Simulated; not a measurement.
## Run report: MoSe2, geometry relaxation (part 1 of 2)

- system: MoSe2 (slab, 12 atoms in the cell)
- method: DFT PBEsol, scalar-relativistic, plane waves, PAW, no spin polarisation

The structure derives from an entry of the Crystallography Open Database. It belongs to a series of runs on one base structure; here: (0 0 1) slab, atoms relaxed.

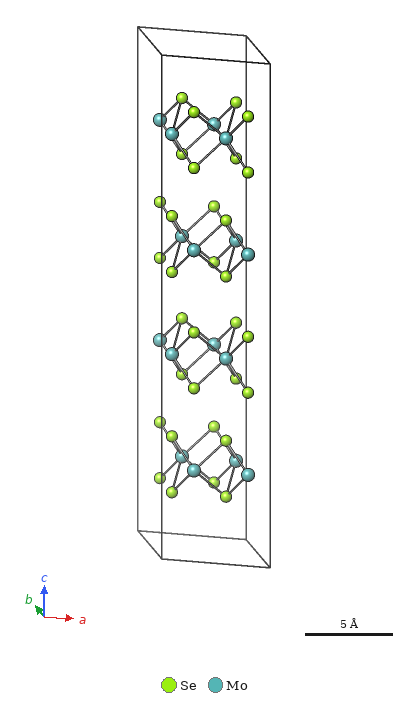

**Figure 1.** The starting structure (ball-and-stick view of the 2 × 2 repeat of the cell, with the vacuum cut short, seen slightly off an axis). An atom can appear more than once, as a periodic image. Near neighbours in the periodic cell (some may lie outside the picture): Se has 3 Mo at 2.52 Å; Mo has 6 Se at 2.52 Å.

## Summary

| quantity | value |
| --- | --- |
| outcome | converged |
| electrons treated | 184 |
| free energy | −62992.1144 eV |
| work function, top face | 4.55 eV |
| work function, bottom face | 4.55 eV |
| Fermi energy | 7.343 eV |
| gap on the k-point mesh | 1.10 eV |
| final volume | 351.68 Å³ |
| work function (upper face) | 4.55 eV |
| largest force (length of the vector) at the end | 0.001 eV/Å |
| hardware | 2 threads of Intel Xeon @ 2.90GHz (Ice Lake), 192 GiB of memory available, shared host |
| wall time | 88 s (CPU time 2.8 min) |
| peak memory | 1 GiB |

Warnings of the run: the exchange-correlation potential is rough where the density is thin.

## Input
```yaml
crystal:
  lattice:
    - [3.2693322478, 0.0, 0.0]
    - [-1.6346661239, 2.83132478, 0.0]
    - [0.0, 0.0, 37.9924145608]
  atoms:
    - { symbol: Se, position: [0.3333333333, 0.6666666667, 0.197407827] }
    - { symbol: Mo, position: [0.6666666667, 0.3333333333, 0.2412141468] }
    - { symbol: Se, position: [0.3333333333, 0.6666666667, 0.2850204665] }
    - { symbol: Se, position: [0.6666666667, 0.3333333333, 0.3699317291] }
    - { symbol: Mo, position: [0.3333333333, 0.6666666667, 0.4137380489] }
    - { symbol: Se, position: [0.6666666667, 0.3333333333, 0.4575443687] }
    - { symbol: Se, position: [0.3333333333, 0.6666666667, 0.5424556313] }
    - { symbol: Mo, position: [0.6666666667, 0.3333333333, 0.5862619511] }
    - { symbol: Se, position: [0.3333333333, 0.6666666667, 0.6300682709] }
    - { symbol: Se, position: [0.6666666667, 0.3333333333, 0.7149795335] }
    - { symbol: Mo, position: [0.3333333333, 0.6666666667, 0.7587858532] }
    - { symbol: Se, position: [0.6666666667, 0.3333333333, 0.802592173] }
basis:
  ecutwfc: 420
kpoints:
  mp_grid: { grid: [9, 9, 1] }
hamiltonian:
  xc: pbesol
scf:
  occupations: { method: gaussian, width: 0.05 }
output:
  forces: true
  eigenvalues: true
  write_density: true
  write_potential: true
  elf: true
  volumetric_format: npy
relax:
  adjacent_minimum: "off"
  f_tol: 0.02
  max_steps: 60
efield:
  axis: 3
  dipole_correction: true
  ramp_width: 0.04
```

Run as:
```bash
dft run input.yaml --threads 2 --pin off --max-ram 5120MiB --backend cpu --events-out ev --progress --plain --runs-dir out
```

## Log
```
Engine: dft, x86_64-unknown-linux-gnu
Pseudopotentials: kind: paw
Pseudopotential: Se, paw, valence charge 16, recommended cutoff 420 eV (normal), Se.paw
Pseudopotential: Mo, paw, valence charge 14, recommended cutoff 420 eV (normal), Mo.paw
Functional definition: PBEsol
  exchange = pbesol_x
  correlation = pbesol_c
Crystal: 12 atoms, lattice volume = 351.678 Å³
Basis set: ecut = 420 eV, 7015 PW (Γ), exchange–correlation on 48×48×512 points (8 copies of the dense FFT grid, shifted against one another)
Bands: 111, of which v1, the nominal top of the filled ones, is band 92 counted from 1 (91 counted from 0)
Symmetry: 6 space group operations
k-points: 12 of 81 (time reversal used)
Non-local potential: Se, projectors of the file, l = 0: 2, l = 1: 2, l = 2: 3, l = 3: 1
Non-local potential: Mo, projectors of the file, l = 0: 3, l = 1: 2, l = 2: 2, l = 3: 1
PAW form: soft (Blöchl's): semilocal exchange-correlation on the pseudo side does not see the compensation charge
PAW frozen core: Se, regenerated for the run's functional, and the local potential with it (the file was generated under x = pbe(κ = 0.804, μ = 0.2195149727645171), c = pbe(β = 0.06672455060314922))
PAW frozen core: Mo, regenerated for the run's functional, and the local potential with it (the file was generated under x = pbe(κ = 0.804, μ = 0.2195149727645171), c = pbe(β = 0.06672455060314922))
PAW one-centre angular grid: Se, 590 points (default); XC on 64 Gauss nodes
PAW one-centre angular grid: Mo, 590 points (default); XC on 64 Gauss nodes
Initial density: superposition of atomic densities (neutral atoms: chi_scale 0, normalization atom), corrected by the library's trained network
Initial wavefunctions: pseudopotential atomic-orbital guess
Functional: x = pbesol(κ = 0.804, μ = 0.12345679012345678), c = pbesol(β = 0.046)
SCF iter   1: F=—  HF=-62992.121463 eV  |F-HF|=—  |Δ(HF+E_count)|=         —  Δρ=4.87e-3  dr2=1.86e-1  ethr=1.77e-3  p=0.000 e·Å  D=1.88e-13 V/Å  ΔV_dip=-0.00 eV  dr2_dipole=5.24e-8  V_vac-E_F(+/−)=4.21/4.22 eV  ⟨swp⟩=6.8  Hψ=4906  notcnv=0  defer=11
efield: sawtooth ramp at fractional position 0.9800 (placed from the atoms, in the widest stretch of the axis that holds none; the zero of the levels goes with the place), width 0.0400; the density the first Hamiltonian is built on has a dipole p = 0.000 e·Å; the dipole correction subtracts the counter field D = 1.88e-13 V/Å, which shifts the + side's vacuum level by -0.00 eV against the − side's; the planar-averaged density in the ramp window peaks in size at 3.6e-5 e/Å³
preconditioner: auto → Resta (q_TF=auto, 2.449 Å⁻¹)  ε∞=5.0  [insulator: Δε(μ)=1.051 eV  Ē_g=8.391 eV  σ=0.050 eV  W_gap=1.00  n_scr=106 (ndim 8)  ℏωp=16.8 eV  f_vac=0.328  D(μ)=0.00/eV (n_scr^D=0)  ε∞_Penn≈5.0  vacuum switching on, ρ_ref=5.1e-3 e/Å³]
SCF iter   2: F=—  HF=-62992.112807 eV  |F-HF|=—  |Δ(HF+E_count)|=   8.66e-3  Δρ=2.72e-3  dr2=4.63e-2  ethr=1.01e-4  p=0.000 e·Å  D=2.39e-5 V/Å  ΔV_dip=-0.00 eV  dr2_dipole=1.00e-7  V_vac-E_F(+/−)=4.63/4.64 eV  ⟨swp⟩=2.2  Hψ=2034  notcnv=0  defer=143
SCF iter   3: F=—  HF=-62992.111753 eV  |F-HF|=—  |Δ(HF+E_count)|=   1.05e-3  Δρ=1.72e-3  dr2=4.80e-3  ethr=2.52e-5  p=-0.000 e·Å  D=-2.55e-7 V/Å  ΔV_dip=0.00 eV  dr2_dipole=2.15e-9  V_vac-E_F(+/−)=4.51/4.51 eV  ⟨swp⟩=2.1  Hψ=1535  notcnv=0  defer=143
SCF iter   4: F=—  HF=-62992.114242 eV  |F-HF|=—  |Δ(HF+E_count)|=   2.49e-3  Δρ=4.69e-4  dr2=8.90e-4  ethr=2.61e-6  p=0.000 e·Å  D=6.99e-6 V/Å  ΔV_dip=-0.00 eV  dr2_dipole=6.56e-9  V_vac-E_F(+/−)=4.55/4.55 eV  ⟨swp⟩=2.6  Hψ=1981  notcnv=0  defer=143
SCF iter   5: F=—  HF=-62992.114329 eV  |F-HF|=—  |Δ(HF+E_count)|=   8.67e-5  Δρ=1.17e-4  dr2=1.28e-4  ethr=4.84e-7  p=0.000 e·Å  D=2.51e-7 V/Å  ΔV_dip=-0.00 eV  dr2_dipole=1.00e-10  V_vac-E_F(+/−)=4.55/4.55 eV  ⟨swp⟩=2.3  Hψ=2004  notcnv=0  defer=143
iter 6 did not close the SCF: its close was put off until two iterations running show no level that it waits for move by more than its bar (scf_convergence_deferred on its scf_iter line)
SCF iter   6: F=-62992.114332 eV  HF=-62992.114329 eV  |F-HF|=3.01e-6  |Δ(HF+E_count)|=   2.64e-7  Δρ=5.07e-5  dr2=8.78e-6  ethr=5.43e-9  p=0.000 e·Å  D=8.69e-7 V/Å  ΔV_dip=-0.00 eV  dr2_dipole=8.47e-12  V_vac-E_F(+/−)=4.55/4.55 eV  ⟨swp⟩=18.8  Hψ=13803  notcnv=0
SCF iter   7: F=-62992.114333 eV  HF=-62992.114333 eV  |F-HF|=3.67e-7  |Δ(HF+E_count)|=   4.59e-6  Δρ=1.67e-5  dr2=1.77e-6  ethr=4.77e-9  p=0.000 e·Å  D=1.04e-7 V/Å  ΔV_dip=-0.00 eV  dr2_dipole=1.66e-12  V_vac-E_F(+/−)=4.55/4.55 eV  ⟨swp⟩=12.2  Hψ=10586  notcnv=0
SCF 1 converged in 7 iterations: F = -62992.114333 eV  dr2 = 1.77e-6
  greatest PAW one-centre occupation: 1.000 electrons in one spin orbital (limit 2), on the Se atom at site 6 (counted from 0), in its partial waves of l = 2
relax step   1: F+E_penalty+E_count = -62992.11433276 eV  Δ(F+E_penalty+E_count) = +0.000e0 eV  max|allowed force component| = 3.761e-2 eV/Å  Δτ_max = 0.0000 Å  (7 SCF iters, dr2 threshold 1.00e-5 eV, accepted)
Initial density: handed on by an earlier stage of this run
Initial wavefunctions: those handed on with the density
iter 1 solved again at ethr=2.75e-7 eV; its pass at ethr=3.10e-3 eV (dr2=5.06e-4 eV) is discarded
SCF iter   1: F=—  HF=-62992.114422 eV  |F-HF|=—  |Δ(HF+E_count)|=         —  Δρ=3.61e-4  dr2=4.88e-4  ethr=2.75e-7  p=0.000 e·Å  D=1.04e-7 V/Å  ΔV_dip=-0.00 eV  dr2_dipole=9.24e-13  V_vac-E_F(+/−)=4.55/4.55 eV  ⟨swp⟩=2.0  Hψ=3466  notcnv=0  defer=106
efield: sawtooth ramp at fractional position 0.9800 (handed on by an earlier solve), width 0.0400; the density the first Hamiltonian is built on has a dipole p = 0.000 e·Å; the dipole correction subtracts the counter field D = 1.04e-7 V/Å, which shifts the + side's vacuum level by -0.00 eV against the − side's; the planar-averaged density in the ramp window peaks in size at 1.8e-5 e/Å³
preconditioner: auto → Resta (q_TF=auto, 2.449 Å⁻¹)  ε∞=5.0  [insulator: Δε(μ)=1.101 eV  Ē_g=8.404 eV  σ=0.050 eV  W_gap=1.00  n_scr=106 (ndim 8)  ℏωp=16.8 eV  f_vac=0.327  D(μ)=0.00/eV (n_scr^D=0)  ε∞_Penn≈5.0  vacuum switching on, ρ_ref=5.1e-3 e/Å³]
SCF iter   2: F=—  HF=-62992.114357 eV  |F-HF|=—  |Δ(HF+E_count)|=   6.52e-5  Δρ=1.81e-4  dr2=1.43e-4  ethr=2.65e-7  p=0.000 e·Å  D=1.82e-7 V/Å  ΔV_dip=-0.00 eV  dr2_dipole=1.99e-12  V_vac-E_F(+/−)=4.56/4.56 eV  ⟨swp⟩=2.0  Hψ=1496  notcnv=0  defer=106
SCF iter   3: F=—  HF=-62992.114343 eV  |F-HF|=—  |Δ(HF+E_count)|=   1.33e-5  Δρ=1.09e-4  dr2=4.88e-5  ethr=7.80e-8  p=-0.000 e·Å  D=-1.57e-8 V/Å  ΔV_dip=0.00 eV  dr2_dipole=4.50e-12  V_vac-E_F(+/−)=4.55/4.55 eV  ⟨swp⟩=2.0  Hψ=1529  notcnv=0  defer=106
SCF iter   4: F=—  HF=-62992.114362 eV  |F-HF|=—  |Δ(HF+E_count)|=   1.85e-5  Δρ=1.88e-5  dr2=2.12e-6  ethr=2.65e-8  p=0.000 e·Å  D=2.20e-7 V/Å  ΔV_dip=-0.00 eV  dr2_dipole=6.44e-12  V_vac-E_F(+/−)=4.55/4.55 eV  ⟨swp⟩=2.0  Hψ=1537  notcnv=0  defer=106
SCF iter   5: F=—  HF=-62992.114362 eV  |F-HF|=—  |Δ(HF+E_count)|=   2.79e-8  Δρ=1.23e-5  dr2=1.51e-6  ethr=1.15e-9  p=-0.000 e·Å  D=-1.54e-7 V/Å  ΔV_dip=0.00 eV  dr2_dipole=7.50e-12  V_vac-E_F(+/−)=4.55/4.55 eV  ⟨swp⟩=3.2  Hψ=2242  notcnv=0  defer=106
iter 6 did not close the SCF: its close was put off until two iterations running show no level that it waits for move by more than its bar (scf_convergence_deferred on its scf_iter line)
SCF iter   6: F=-62992.114362 eV  HF=-62992.114362 eV  |F-HF|=4.53e-8  |Δ(HF+E_count)|=   1.57e-7  Δρ=2.93e-6  dr2=7.99e-8  ethr=5.43e-11  p=-0.000 e·Å  D=-8.51e-9 V/Å  ΔV_dip=0.00 eV  dr2_dipole=2.01e-13  V_vac-E_F(+/−)=4.55/4.55 eV  ⟨swp⟩=13.2  Hψ=10198  notcnv=0
iter 7 did not close the SCF: its close was put off until two iterations running show no level that it waits for move by more than its bar (scf_convergence_deferred on its scf_iter line)
SCF iter   7: F=-62992.114362 eV  HF=-62992.114362 eV  |F-HF|=5.33e-9  |Δ(HF+E_count)|=   3.65e-9  Δρ=1.05e-6  dr2=1.08e-8  ethr=4.34e-11  p=0.000 e·Å  D=4.46e-8 V/Å  ΔV_dip=-0.00 eV  dr2_dipole=1.17e-13  V_vac-E_F(+/−)=4.55/4.55 eV  ⟨swp⟩=7.9  Hψ=8790  notcnv=0
SCF iter   8: F=-62992.114362 eV  HF=-62992.114362 eV  |F-HF|=4.38e-9  |Δ(HF+E_count)|=   1.78e-9  Δρ=6.27e-7  dr2=5.88e-9  ethr=5.87e-12  p=-0.000 e·Å  D=-1.65e-10 V/Å  ΔV_dip=0.00 eV  dr2_dipole=1.05e-13  V_vac-E_F(+/−)=4.55/4.55 eV  ⟨swp⟩=6.5  Hψ=8289  notcnv=0
SCF 2 converged in 8 iterations: F = -62992.114362 eV  dr2 = 5.88e-9
  greatest PAW one-centre occupation: 1.000 electrons in one spin orbital (limit 2), on the Se atom at site 8 (counted from 0), in its partial waves of l = 2
relax step   2: F+E_penalty+E_count = -62992.11436157 eV  Δ(F+E_penalty+E_count) = -2.881e-5 eV  max|allowed force component| = 3.015e-2 eV/Å  Δτ_max = 0.0048 Å  (8 SCF iters, accepted)
SCF iter   1: F=—  HF=-62992.114399 eV  |F-HF|=—  |Δ(HF+E_count)|=         —  Δρ=6.91e-5  dr2=1.88e-5  ethr=1.89e-7  p=-0.000 e·Å  D=-1.41e-10 V/Å  ΔV_dip=0.00 eV  dr2_dipole=1.35e-12  V_vac-E_F(+/−)=4.55/4.55 eV  ⟨swp⟩=2.0  Hψ=2003  notcnv=0  defer=25
efield: sawtooth ramp at fractional position 0.9800 (handed on by an earlier solve), width 0.0400; the density the first Hamiltonian is built on has a dipole p = -0.000 e·Å; the dipole correction subtracts the counter field D = -1.41e-10 V/Å, which shifts the + side's vacuum level by +0.00 eV against the − side's; the planar-averaged density in the ramp window peaks in size at 1.8e-5 e/Å³
preconditioner: auto → Resta (q_TF=auto, 2.449 Å⁻¹)  ε∞=5.0  [insulator: Δε(μ)=1.101 eV  Ē_g=8.403 eV  σ=0.050 eV  W_gap=1.00  n_scr=106 (ndim 8)  ℏωp=16.8 eV  f_vac=0.327  D(μ)=0.00/eV (n_scr^D=0)  ε∞_Penn≈5.0  vacuum switching on, ρ_ref=5.1e-3 e/Å³]
SCF iter   2: F=—  HF=-62992.114422 eV  |F-HF|=—  |Δ(HF+E_count)|=   2.28e-5  Δρ=3.83e-5  dr2=6.05e-6  ethr=1.02e-8  p=-0.000 e·Å  D=-1.18e-7 V/Å  ΔV_dip=0.00 eV  dr2_dipole=1.33e-13  V_vac-E_F(+/−)=4.55/4.55 eV  ⟨swp⟩=2.0  Hψ=1844  notcnv=0  defer=25
SCF iter   3: F=—  HF=-62992.114421 eV  |F-HF|=—  |Δ(HF+E_count)|=   7.11e-7  Δρ=2.16e-5  dr2=1.79e-6  ethr=3.29e-9  p=-0.000 e·Å  D=-7.51e-8 V/Å  ΔV_dip=0.00 eV  dr2_dipole=2.35e-12  V_vac-E_F(+/−)=4.55/4.55 eV  ⟨swp⟩=2.0  Hψ=1526  notcnv=0  defer=25
SCF iter   4: F=-62992.114421 eV  HF=-62992.114421 eV  |F-HF|=2.40e-10  |Δ(HF+E_count)|=   2.80e-7  Δρ=3.60e-6  dr2=7.02e-8  ethr=5.43e-11  p=-0.000 e·Å  D=-3.13e-7 V/Å  ΔV_dip=0.00 eV  dr2_dipole=1.07e-11  V_vac-E_F(+/−)=4.55/4.55 eV  ⟨swp⟩=13.2  Hψ=10657  notcnv=0
SCF 3 converged in 4 iterations: F = -62992.114421 eV  dr2 = 7.02e-8
  greatest PAW one-centre occupation: 1.000 electrons in one spin orbital (limit 2), on the Se atom at site 3 (counted from 0), in its partial waves of l = 2
relax step   3: F+E_penalty+E_count = -62992.11442061 eV  Δ(F+E_penalty+E_count) = -5.904e-5 eV  max|allowed force component| = 6.524e-4 eV/Å  Δτ_max = 0.0022 Å  (4 SCF iters, accepted)
```

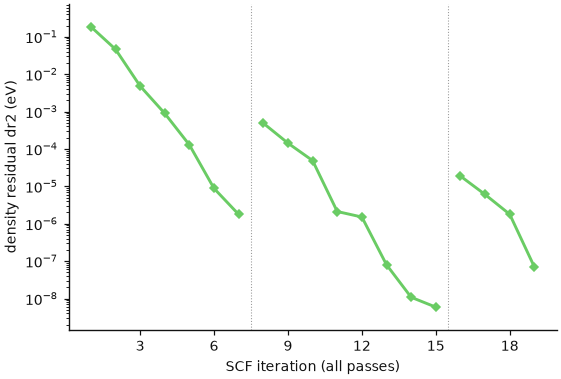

**Figure 2.** Convergence of the self-consistent field: density residual dr2 against the SCF iteration. The dotted lines part the SCF passes of the relaxation: geometry steps, rejected trials and re-solves on a re-selected basis. The passes take 7, 8 and 4 iterations.

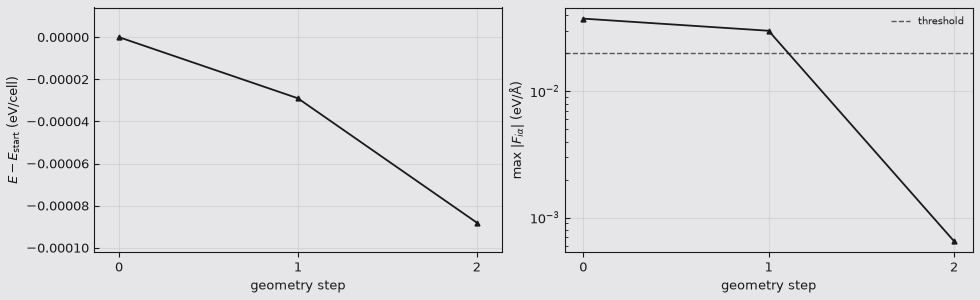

**Figure 3.** Progress of the relaxation, step by step (the first geometry is step 0 here and step 1 in the log). The largest moves, 0.005 Å, are those of Mo2, Se3, Se10 and Mo11. Largest moves by element: Mo 0.005 Å, Se 0.005 Å. The cell doesn't change. The energy falls by 0.1 meV per cell of the calculation in 2 geometry steps. Largest force component: 0.038 eV/Å at the start, 0.00065 eV/Å at the end. (Atoms are counted from 1 in the order of the input.)

```
WARN: The output density's exchange-correlation potential varies sharply where the density is thin. Do not read a vacuum level from v_tot or v_xc, or from such a field of the output density. On a cell that repeats whose density bears no net charge and no dipole along the vacuum's axis use v_es (v_loc + v_h of the components); under efield.dipole_correction with no amplitude use v_es + v_field, which holds any external_charges[].barrier, or the levels of the report's work_function block, which leave it out; under a non-zero efield.amplitude the vacuum is tilted and has no level; on a cell that repeats and bears such a dipole with no correction it is tilted too, and efield.dipole_correction with no amplitude gives each side of its ramp a level where efield: is served; in a cell that repeats whose density bears a net charge (total_charge, or a fill off its count) it is curved and has none; of a slab under crystal.periodic whose density bears no net charge use v_es, which has a level on each side, short of where the two are joined; of another it falls or rises all the way out and has none; of a slab beside external_charges read slab_vacuum_level instead, which it has where they leave it neutral. The grid or the basis barely resolves most such structure, and the values can differ between equally converged runs; as a rule a tighter scf.convergence.dr2_threshold does not remove it. Where the density itself ripples (under the LDA too) a higher basis.ecutwfc lessens it. The files hold the spikes' plane waves up to the density's cutoff. Files: v_tot_of_output_density and the like, and their columns of v_z.tsv (output.write_potential); v_xc_of_output_density and the like, and their columns of v_comp_z.tsv (output.write_potential_components). Measured: with its Gaussian average of σ = 0.25 Å subtracted twice, the exchange-correlation potential is over 0.1 eV at 12 of the grid points where the equally averaged density (valence and model cores) is under 1e-3 e/Å³, and 0.475 eV at the most among them, at an averaged density of 5.4e-9 e/Å³. The input density's (outcome.potential() and, of a run that writes arrays, v_tot and v_xc) is over 0.1 eV, so measured, at 6 points of its own thin density, 0.118 eV at the most. See output.write_potential in the manual, Limitations
SCF converged after 4 iterations
Free energy (F): -62992.114421 eV
Harris-Foulkes:  -62992.114421 eV  (|F-HF|=2.40e-10)
Internal energy: -62992.114421 eV  (E = F + TS)
E sigma→0 (E₀):  -62992.114421 eV
Fermi energy:    7.343283 eV
Dipole field:    D = 0.000003 V/Å  (p = 0.000006 e·Å, saw-weighted, corrected)
Work function:   Φ+ = 4.5493 eV   Φ− = 4.5494 eV
Levels:          The Fermi level and band energies are counted from a zero that moves with the ramp; work functions are not
```
